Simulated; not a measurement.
VPt₄Se₈Cl₃O (slab)

The calculation's input:

```
crystal:
  lattice:
    - [7.5434048679, 0.0, 0.0]
    - [-3.7717024339, 6.5327802466, 0.0]
    - [0.0, 0.0, 22.8541116943]
  atoms:
    - { symbol: Se, position: [0.3333333333, 0.1666666667, 0.3500464208] }
    - { symbol: Se, position: [0.3333333333, 0.6666666667, 0.3500464208] }
    - { symbol: Se, position: [0.8333333333, 0.1666666667, 0.3500464208] }
    - { symbol: Se, position: [0.8333333333, 0.6666666667, 0.3500464208] }
    - { symbol: Pt, position: [0.0, 0.0, 0.4063847877] }
    - { symbol: Pt, position: [0.0, 0.5, 0.4063847877] }
    - { symbol: Pt, position: [0.5, 0.0, 0.4063847877] }
    - { symbol: Pt, position: [0.5, 0.5, 0.4063847877] }
    - { symbol: Se, position: [0.1666666667, 0.3333333333, 0.4627254033] }
    - { symbol: Se, position: [0.1666666667, 0.8333333333, 0.4627254033] }
    - { symbol: Se, position: [0.6666666667, 0.3333333333, 0.4627254033] }
    - { symbol: Se, position: [0.6666666667, 0.8333333333, 0.4627254033] }
    - { symbol: V, position: [0.1666666667, 0.3333333333, 0.6373110557] }
    - { symbol: O, position: [0.1666666667, 0.3333333333, 0.5681768876] }
    - { symbol: Cl, position: [-0.0656518884, 0.0409276714, 0.6685220697] }
    - { symbol: Cl, position: [0.1065810465, 0.5656401403, 0.6685220697] }
    - { symbol: Cl, position: [0.4590719418, 0.3934195159, 0.6685220697] }
basis:
  ecutwfc: 420
kpoints:
  mp_grid: { grid: [3, 3, 1] }
hamiltonian:
  xc: pbe
  dispersion: d3bj
scf:
  occupations: { method: gaussian, width: 0.1 }
output:
  forces: true
  eigenvalues: true
  write_density: true
  write_potential: true
  elf: true
  volumetric_format: npy
relax:
  adjacent_minimum: "off"
  f_tol: 0.04
  max_steps: 100
  constraints: [{ sites: [0, 1, 2, 3] }]
efield:
  axis: 3
  dipole_correction: true
  ramp_width: 0.04
```

Launched as:

```sh
dft run input.yaml --threads 4 --pin off --max-ram 10240MiB --backend cpu --events-out ev --progress --plain --runs-dir out
```

The fields are those of the run's last geometry, not of the input's.

Computed without spin polarisation.

Computed with DFT PBE+D3(BJ), scalar-relativistic, plane waves, PAW.

**What can the converged valence pseudo-density and electron localisation function tell about the bonding?**

V–O (1.57 Å): the density is about 2.1 e/Å³ at the midpoint; the ELF peaks at about 0.70 in the valence shell of O, 0.5 Å from its nucleus, and is about 0.35 at the midpoint.
V–Cl (2.15 Å): the density is about 0.77 e/Å³ at the midpoint; the ELF peaks at about 0.85 in the valence shell of Cl, 0.8 Å from its nucleus, and is about 0.50 at the midpoint.
Pt–Se (2.53 Å): ρ at the midpoint is about 0.56 e/Å³; the ELF is about 0.50 at the midpoint.

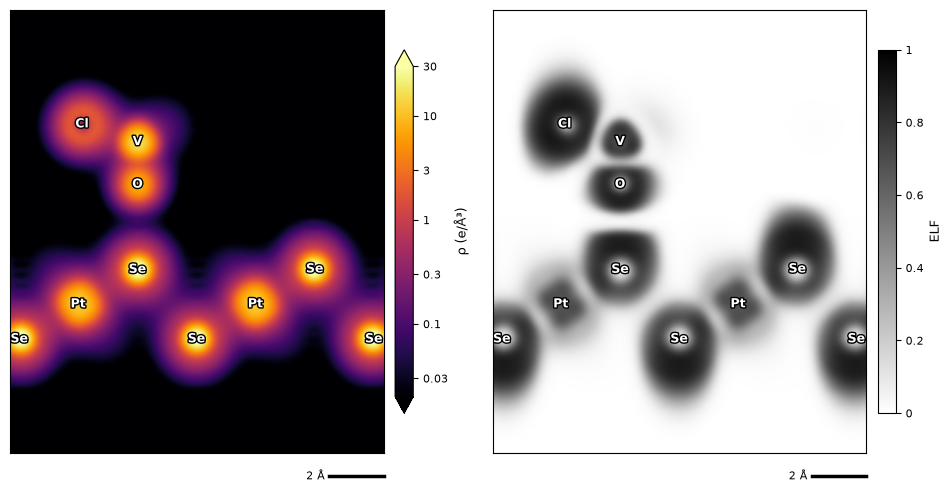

Computed valence pseudo-density and electron localisation function on the (110) plane of the calculation cell, a cut from vacuum to vacuum, in this order. 

Cost: the PBE+D3(BJ) relaxation behind this (17 atoms in its input) took 4.9 min of wall time on 4 threads of Arm Neoverse V1, with a peak memory of 2.4 GiB. The host was shared, so the time is rough. The program was a development build.
